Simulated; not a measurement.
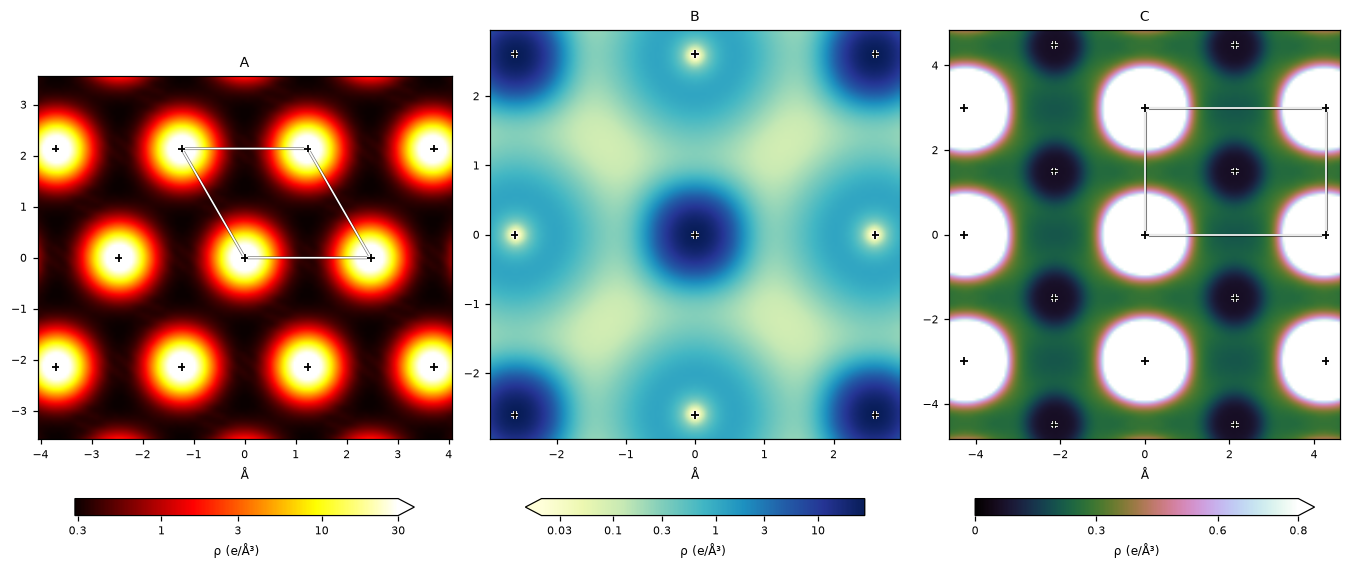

The valence charge density (pseudo) of 3 systems, each on a plane through atoms (crosses mark nuclei in the plane).

The calculation used Kohn-Sham DFT of a periodic cell, PBE, built-in PAW.

System 1: Co, the (001) plane of the conventional cell. Space group P6₃/mmc; a cell that goes back to a database of computed crystals (as listed there, or changed since), not necessarily the ambient phase; computed pressure about −3 GPa in this cell; spin-polarised.

```yaml
crystal:
  lattice:
    - [2.47056, 0.00000, 0.00000]
    - [-1.23528, 2.13957, 0.00000]
    - [0.00000, 0.00000, 8.08823]
  atoms:
    - { symbol: Co, position: [0.66667, 0.33333, 0.75000] }
    - { symbol: Co, position: [0.00000, 0.00000, 0.50000] }
    - { symbol: Co, position: [0.33333, 0.66667, 0.25000] }
    - { symbol: Co, position: [0.00000, 0.00000, 0.00000] }
```

System 2: MnS, the (010) plane of the conventional cell. Space group Fm-3m; computed pressure about −17 GPa in this cell; spin-polarised.

```xyz
8
Lattice="5.2090 0.0000 0.0000 0.0000 5.2090 0.0000 0.0000 0.0000 5.2090" Properties=species:S:1:pos:R:3 pbc="T T T"
Mn    0.0000    0.0000    0.0000
Mn    2.6045    2.6045    0.0000
Mn    2.6045    0.0000    2.6045
Mn    0.0000    2.6045    2.6045
S     2.6045    0.0000    0.0000
S     0.0000    2.6045    0.0000
S     0.0000    0.0000    2.6045
S     2.6045    2.6045    2.6045
```

System 3: AlRu, the (100) plane of the conventional cell. Space group Cmmm; computed pressure about 3 GPa in this cell.

**Which map belongs to which system?**

Panel A is system 1, Co: the plane holds Co. Co–Co (2.47 Å): ρ is about 0.35 e/Å³ halfway. Panel B is system 2, MnS: the plane holds Mn and S. Mn–S (2.60 Å): ρ is about 0.31 e/Å³ halfway. Panel C is system 3, AlRu: the plane holds Ru and Al.

Time and hardware: 3 timed runs behind this (PBE single point; inputs of 2 to 4 atoms) took 1.2 to 51 s of wall time each, on 2 threads of Arm Neoverse V1 or Arm Neoverse V2. Launch command: `dft run input.yaml --threads 2 --pin off --max-ram 5632MiB --backend cpu --events-out ev --progress --plain --runs-dir out`. The hosts were shared, and the program was a development build.
